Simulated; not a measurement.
Run report: Ga7P8 (charge −1), geometry relaxation (part 2 of 2)

Ga7P8 (defect cell, 15 atoms in the cell, total charge −1); DFT PBE, scalar-relativistic, plane waves, PAW, spin-polarised; cutoff 420 eV, 3×3×3 k-mesh, Gaussian smearing of 0.01 eV, collinear spins. The structure derives from a Materials Project entry. It belongs to a series of runs on one base structure; here: Ga vacancy (site b), charge -1, atoms relaxed at the host's cell, started again with a moment of 2 μB.

**Output, continued**
```
  k-point 1 ↑: bands = ["-8.7771", "-8.7723", "-8.7713", "-8.6966", "-8.6839", "-8.6824", "-8.6689", "-8.6688", "-8.6661", "-8.6498", "-8.6390", "-8.6290", "-8.6217", "-8.6207", "-8.6055", "-8.5918", "-8.5851", "-8.5799", "-8.5771", "-8.5761", "-8.5705", "-8.5671", "-8.5607", "-8.5587", "-8.5580", "-8.5542", "-8.5494", "-8.5447", "-8.5399", "-8.5072", "-8.5061", "-8.5026", "-8.4930", "-8.4909", "-8.4882", "-5.8745", "-5.0421", "-4.4535", "-4.2135", "-3.9730", "-3.4934", "-3.3438", "-3.2381", "-0.4564", "-0.4449", "-0.3340", "0.3951", "0.8573", "1.5519", "1.8591", "2.0969", "2.3854", "2.7457", "2.8066", "3.0571", "3.4878", "3.8057", "3.9382", "4.1350", "4.1519", "4.2938", "4.7133", "4.8668", "5.1561", "5.3517", "6.0190", "6.1892", "7.8938", "8.3989", "8.8100", "8.9873", "9.0774", "9.1449", "9.4166", "9.6581", "9.9203", "10.1371", "10.2382", "10.4314", "10.7607", "10.9509", "11.0714"]
  k-point 2 ↑: bands = ["-8.7760", "-8.7706", "-8.7698", "-8.6905", "-8.6867", "-8.6810", "-8.6702", "-8.6658", "-8.6650", "-8.6504", "-8.6422", "-8.6321", "-8.6206", "-8.6169", "-8.6069", "-8.5908", "-8.5835", "-8.5799", "-8.5766", "-8.5728", "-8.5726", "-8.5682", "-8.5640", "-8.5601", "-8.5582", "-8.5557", "-8.5516", "-8.5444", "-8.5421", "-8.5076", "-8.5009", "-8.4983", "-8.4975", "-8.4972", "-8.4889", "-5.4759", "-5.3681", "-4.9770", "-3.7938", "-3.6264", "-3.5858", "-3.5848", "-3.4021", "-0.3231", "-0.2399", "-0.0044", "0.0605", "1.4096", "1.6426", "2.2312", "2.3317", "2.3572", "2.4727", "2.7083", "3.1052", "3.1419", "3.3920", "3.4532", "3.6432", "3.9209", "4.4475", "4.8547", "4.8723", "4.8806", "5.1708", "5.6874", "5.8632", "8.4399", "9.1423", "9.2099", "9.2858", "9.3452", "9.3629", "9.8911", "10.0473", "10.2063", "10.3143", "10.4224", "10.5322", "10.6715", "10.8591", "11.2768"]
  k-point 6 ↓: bands = ["-8.7702", "-8.7693", "-8.7681", "-8.6884", "-8.6834", "-8.6788", "-8.6740", "-8.6674", "-8.6619", "-8.6403", "-8.6402", "-8.6345", "-8.6211", "-8.6181", "-8.6015", "-8.5931", "-8.5863", "-8.5794", "-8.5777", "-8.5741", "-8.5692", "-8.5647", "-8.5639", "-8.5586", "-8.5586", "-8.5571", "-8.5508", "-8.5458", "-8.5386", "-8.5073", "-8.5007", "-8.4990", "-8.4988", "-8.4967", "-8.4884", "-5.1670", "-5.0508", "-4.7194", "-4.3657", "-4.1918", "-3.8889", "-3.4973", "-3.4403", "-0.3404", "-0.0433", "0.4345", "0.5308", "1.1979", "1.6716", "1.7578", "2.0287", "2.8394", "3.0069", "3.1213", "3.3142", "3.4834", "3.7994", "3.8593", "3.8888", "4.1643", "4.3326", "4.4052", "4.6253", "4.6349", "5.0188", "5.5942", "5.6959", "8.5539", "8.7217", "8.8417", "9.1143", "9.3847", "9.4840", "9.4866", "9.7351", "10.2271", "10.4662", "10.5516", "10.6490", "10.6900", "10.7231", "11.0188"]
--- Relaxed structure (2 steps of the walk, 2 accepted, 0 SCFs on fresh bases) ---
  F+E_penalty+E_count = -32523.33000554 eV   max|allowed force component| = 5.383e-3 eV/Å
  atoms:
    - { symbol: Ga, position: [0.5059571863, 0.17393776260000002, 0.3369688813] }
    - { symbol: Ga, position: [0.5059571863, 0.6630311187000001, 0.8260622374000001] }
    - { symbol: Ga, position: [0.5059571863, 0.6630311187, 0.3369688813] }
    - { symbol: Ga, position: [-0.0059189765, 0.3283744261, 0.1567488522] }
    - { symbol: Ga, position: [-0.0059189765, 0.3283744261, 0.6716255739] }
    - { symbol: Ga, position: [0.003251406, 0.8333333333333333, 0.16666666666666669] }
    - { symbol: Ga, position: [-0.0059189765, 0.8432511478, 0.6716255739000001] }
    - { symbol: P, position: [0.1469074171, 0.16666666666666669, 0.8333333333333333] }
    - { symbol: P, position: [0.125255372, 0.16933725953333334, 0.33466862976666667] }
    - { symbol: P, position: [0.125255372, 0.6653313702333334, 0.8306627404666667] }
    - { symbol: P, position: [0.125255372, 0.6653313702333333, 0.33466862976666667] }
    - { symbol: P, position: [0.6189700185, 0.32382348986666665, 0.14764697973333327] }
    - { symbol: P, position: [0.6189700185, 0.32382348986666665, 0.6761765101333334] }
    - { symbol: P, position: [0.6250007156, 0.8333333333333333, 0.16666666666666669] }
    - { symbol: P, position: [0.6189700185, 0.8523530202666668, 0.6761765101333334] }
--- Löwdin populations: 15 sites ---
  site symbol       q [e]    m [muB]
     0     Ga     13.0031    -0.0007
     1     Ga     13.0031    -0.0007
     2     Ga     13.0031    -0.0007
     3     Ga     13.0014    -0.0009
     4     Ga     13.0014    -0.0009
     5     Ga     12.9848    -0.0010
     6     Ga     13.0014    -0.0009
     7      P      5.1084     0.0003
     8      P      5.0517     0.0023
     9      P      5.0517     0.0023
    10      P      5.0517     0.0023
    11      P      5.0818     0.0974
    12      P      5.0818     0.0974
    13      P      5.0592     0.0011
    14      P      5.0818     0.0974
  spilling = 0.003284 (of n_electrons = 132.000000)
```

**File populations.tsv**
```
# site	symbol	l	j	q_up	q_dn
# orbitals = lowdin
# n_electrons = 132.000000
# spilling = 0.003284
0	Ga	0_4S	-	0.562232	0.563696
0	Ga	1_4P	-	0.945876	0.945409
0	Ga	2_3D	-	4.993071	4.992809
1	Ga	0_4S	-	0.562232	0.563696
1	Ga	1_4P	-	0.945876	0.945409
1	Ga	2_3D	-	4.993071	4.992809
2	Ga	0_4S	-	0.562232	0.563696
2	Ga	1_4P	-	0.945876	0.945409
2	Ga	2_3D	-	4.993071	4.992809
3	Ga	0_4S	-	0.559809	0.560264
3	Ga	1_4P	-	0.947568	0.948147
3	Ga	2_3D	-	4.992866	4.992754
4	Ga	0_4S	-	0.559809	0.560264
4	Ga	1_4P	-	0.947568	0.948147
4	Ga	2_3D	-	4.992866	4.992754
5	Ga	0_4S	-	0.555114	0.555319
5	Ga	1_4P	-	0.943737	0.944477
5	Ga	2_3D	-	4.993093	4.993104
6	Ga	0_4S	-	0.559809	0.560264
6	Ga	1_4P	-	0.947568	0.948147
6	Ga	2_3D	-	4.992866	4.992754
7	P	0_3S	-	0.749021	0.749150
7	P	1_3P	-	1.805335	1.804922
8	P	0_3S	-	0.687851	0.687859
8	P	1_3P	-	1.839165	1.836868
9	P	0_3S	-	0.687851	0.687859
9	P	1_3P	-	1.839165	1.836868
10	P	0_3S	-	0.687851	0.687859
10	P	1_3P	-	1.839165	1.836868
11	P	0_3S	-	0.759326	0.754119
11	P	1_3P	-	1.830273	1.738073
12	P	0_3S	-	0.759326	0.754119
12	P	1_3P	-	1.830273	1.738073
13	P	0_3S	-	0.687650	0.687976
13	P	1_3P	-	1.842453	1.841075
14	P	0_3S	-	0.759326	0.754119
14	P	1_3P	-	1.830273	1.738073
```

**Trajectory as extended XYZ (Å, eV, eV/Å), 2 frames, from step=1 to step=2**
```
15
Lattice="0.0000 0.0000 -6.3938 -3.8811 -6.7223 0.0000 -3.8811 6.7223 0.0000" Properties=species:S:1:pos:R:3:forces:R:3 step=1 energy=-32523.33001
Ga   -1.9829    1.0959   -3.2350   -0.0012  -0.0007  -0.0007
Ga   -5.7793    1.0959   -3.2350    0.0012  -0.0007  -0.0007
Ga   -3.8811   -2.1919   -3.2350    0.0000   0.0013  -0.0007
Ga   -1.8828   -1.1537    0.0378   -0.0012   0.0007   0.0005
Ga   -3.8811    2.3074    0.0378    0.0000  -0.0014   0.0005
Ga   -3.8811   -4.4815   -0.0208    0.0000   0.0000   0.0043
Ga   -5.8794   -1.1537    0.0378    0.0012   0.0007   0.0005
P    -3.8811    4.4815   -0.9393    0.0000   0.0000   0.0010
P    -1.9561    1.1114   -0.8009   -0.0047  -0.0027  -0.0039
P    -5.8061    1.1114   -0.8009    0.0047  -0.0027  -0.0039
P    -3.8811   -2.2228   -0.8009    0.0000   0.0054  -0.0039
P    -1.8298   -1.1843   -3.9576   -0.0008   0.0005   0.0032
P    -3.8811    2.3686   -3.9576    0.0000  -0.0009   0.0032
P    -3.8811   -4.4815   -3.9961    0.0000   0.0000  -0.0023
P    -5.9324   -1.1843   -3.9576    0.0008   0.0005   0.0032
15
Lattice="0.0000 0.0000 -6.3938 -3.8811 -6.7223 0.0000 -3.8811 6.7223 0.0000" Properties=species:S:1:pos:R:3:forces:R:3 step=2 energy=-32523.33001
Ga   -1.9829    1.0959   -3.2350   -0.0012  -0.0007  -0.0007
Ga   -5.7793    1.0959   -3.2350    0.0012  -0.0007  -0.0007
Ga   -3.8811   -2.1919   -3.2350    0.0000   0.0013  -0.0007
Ga   -1.8828   -1.1537    0.0378   -0.0012   0.0007   0.0005
Ga   -3.8811    2.3074    0.0378    0.0000  -0.0014   0.0005
Ga   -3.8811   -4.4815   -0.0208    0.0000   0.0000   0.0043
Ga   -5.8794   -1.1537    0.0378    0.0012   0.0007   0.0005
P    -3.8811    4.4815   -0.9393    0.0000   0.0000   0.0010
P    -1.9561    1.1114   -0.8009   -0.0047  -0.0027  -0.0039
P    -5.8061    1.1114   -0.8009    0.0047  -0.0027  -0.0039
P    -3.8811   -2.2228   -0.8009    0.0000   0.0054  -0.0039
P    -1.8298   -1.1843   -3.9576   -0.0008   0.0005   0.0032
P    -3.8811    2.3686   -3.9576    0.0000  -0.0009   0.0032
P    -3.8811   -4.4815   -3.9961    0.0000   0.0000  -0.0023
P    -5.9324   -1.1843   -3.9576    0.0008   0.0005   0.0032
```

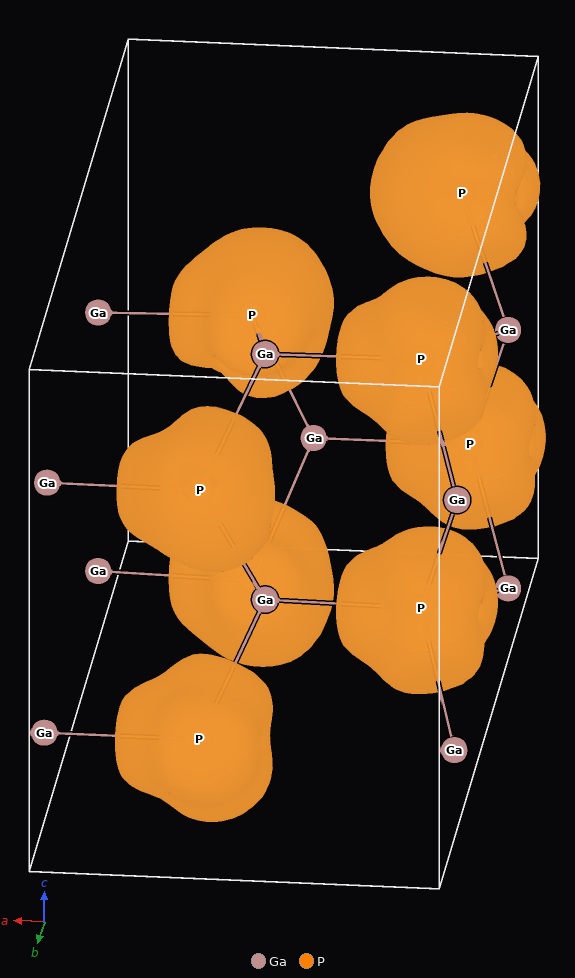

*Isosurface of the ELF at 0.7 (orange), seen at an oblique angle. Only the valence region is drawn (cores and ρ < 0.01 e/Å³ removed). Sticks mark near contacts. The outline is the calculation cell.*

Along the contacts the grid gives the following. Ga–P (2.38 Å): the ELF is about 0.75 at the midpoint. Ga–P (2.43 Å): the ELF is about 0.75 at the midpoint. In a PAW calculation such maps are meaningful between the atoms, not at the nuclei.

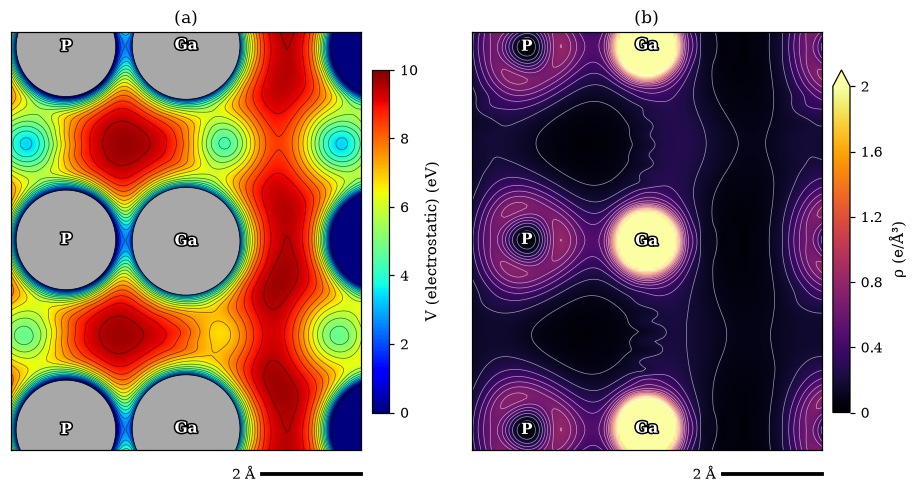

*(a) electrostatic potential energy of an electron; (b) valence pseudo-density on the (010) plane of the calculation cell. Grey discs, where drawn, cover atomic cores.*

Ga–P (2.43 Å): ρ at the midpoint is about 0.49 e/Å³. Away from the nuclei the density in this plane falls to 0.02 e/Å³ at its lowest. Outside the cores the potential energy rises away from the atoms and is highest about 2.3 Å from the nearest atoms; outside the discs it spans about 10 eV, and its zero is arbitrary.

The run was set up as follows.

**Input file**
```yaml
crystal:
  lattice:
    - [0.0, 0.0, -6.3938254255]
    - [-3.881097461, -6.7222579915, 0.0]
    - [-3.881097461, 6.7222579915, 0.0]
  atoms:
    - { symbol: Ga, position: [0.5059571863, 0.1739377626, 0.3369688813] }
    - { symbol: Ga, position: [0.5059571863, 0.6630311187, 0.8260622374] }
    - { symbol: Ga, position: [0.5059571863, 0.6630311187, 0.3369688813] }
    - { symbol: Ga, position: [-0.0059189765, 0.3283744261, 0.1567488522] }
    - { symbol: Ga, position: [-0.0059189765, 0.3283744261, 0.6716255739] }
    - { symbol: Ga, position: [0.003251406, 0.8333333333, 0.1666666667] }
    - { symbol: Ga, position: [-0.0059189765, 0.8432511478, 0.6716255739] }
    - { symbol: P, position: [0.1469074171, 0.1666666667, 0.8333333333], spin: 0.5 }
    - { symbol: P, position: [0.125255372, 0.1693372595, 0.3346686298] }
    - { symbol: P, position: [0.125255372, 0.6653313702, 0.8306627405] }
    - { symbol: P, position: [0.125255372, 0.6653313702, 0.3346686298] }
    - { symbol: P, position: [0.6189700185, 0.3238234899, 0.1476469797], spin: 0.5 }
    - { symbol: P, position: [0.6189700185, 0.3238234899, 0.6761765101], spin: 0.5 }
    - { symbol: P, position: [0.6250007156, 0.8333333333, 0.1666666667] }
    - { symbol: P, position: [0.6189700185, 0.8523530203, 0.6761765101], spin: 0.5 }
  host:
    lattice:
      - [3.881097461, 0.0, 0.0]
      - [-1.9405487305, 3.3611289958, 0.0]
      - [0.0, 0.0, 6.3938254255]
    atoms:
      - { symbol: Ga, position: [0.6666666667, 0.3333333333, 0.4999503398] }
      - { symbol: Ga, position: [0.3333333333, 0.6666666667, -4.96602e-05] }
      - { symbol: P, position: [0.6666666667, 0.3333333333, 0.8740496602] }
      - { symbol: P, position: [0.3333333333, 0.6666666667, 0.3740496602] }
total_charge: -1
basis:
  ecutwfc: 420
  xc_grid: 2
kpoints:
  mp_grid: { grid: [3, 3, 3], shift: [0.0, 0.0, 0.0] }
hamiltonian:
  xc: pbe
scf:
  occupations: { method: gaussian, width: 0.01 }
output:
  forces: true
  stress: false
  eigenvalues: true
  populations: true
  charged_corrections:
    defect_position: [0.50004966, 0.16666667, 0.83333333]
    epsilon: [[12.1749, 0.0, 0.0], [0.0, 12.1749, 0.0], [0.0, 0.0, 12.9625]]
  write_density: true
  write_potential: true
  elf: true
  volumetric_format: npy
magnetization:
  spin_polarized: true
relax:
  adjacent_minimum: "off"
  f_tol: 0.025
  max_steps: 45
```

Run as:
```bash
dft run input.yaml --threads 4 --pin off --max-ram 10240MiB --backend cpu --events-out ev --progress --plain --runs-dir out
```

**Summary**

| quantity | value |
| --- | --- |
| outcome | converged |
| electrons treated | 132 |
| free energy | −32523.3300 eV |
| Fermi energy | 5.936 eV |
| gap on the k-point mesh | none (metallic) |
| net moment of the cell | 0.30 μB |
| integrated absolute moment | 0.32 μB |
| final volume | 333.63 Å³ |
| largest force (length of the vector) at the end | 0.007 eV/Å |
| hardware | 4 threads of Intel Xeon @ 2.50GHz (Skylake/Cascade Lake), 189 GiB of memory available, shared host |
| wall time | 59 s (CPU time 3.7 min) |
| peak memory | 1 GiB |

**Notes**

The cell is charged and computed with a neutralising background, so its energy and pressure depend on the cell and aren't those of a real crystal.
